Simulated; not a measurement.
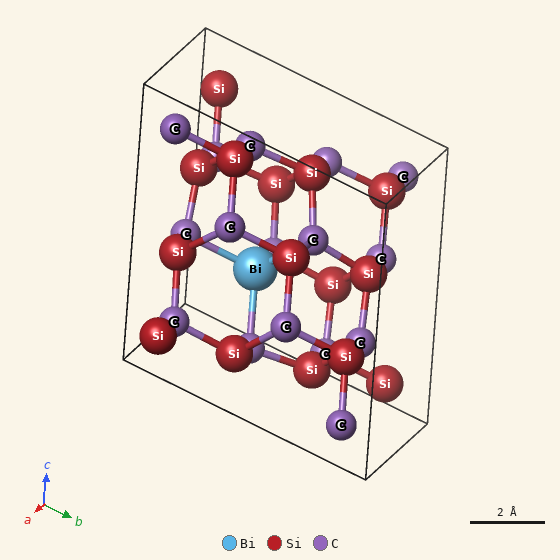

Ball-and-stick representation of a periodic structure, projected slightly off an axis. The wireframe shows the supercell. The host is SiC, in a cell of 32 sites, and the cell carries a charge of -1.

Q: Identify the point defect.

A: Bismuth on a silicon site (a substitutional impurity). It is bonded to four C in a tetrahedral arrangement at about 2.2 Å.

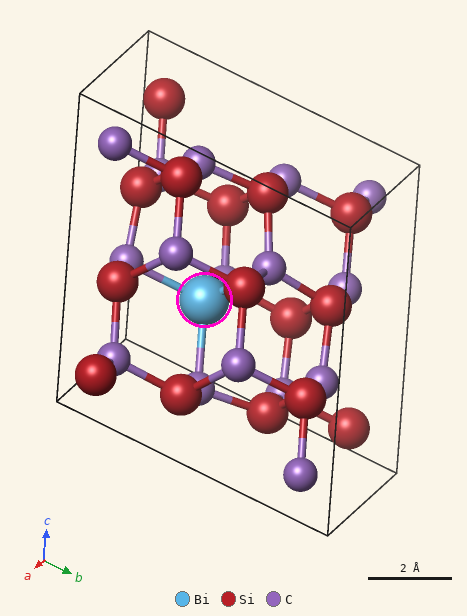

The same cell with a ring at the defect's site.

The atoms were relaxed in the host's cell with the program, DFT PBEsol, scalar-relativistic, plane waves, PAW.

Cost: the PBEsol relaxation behind this (32 atoms in its input) took 5.4 s (wall time) on 8 threads of Arm Neoverse V2, with a peak memory of 0.7 GiB. The machine was shared, so the time is rough. The program was a development build.
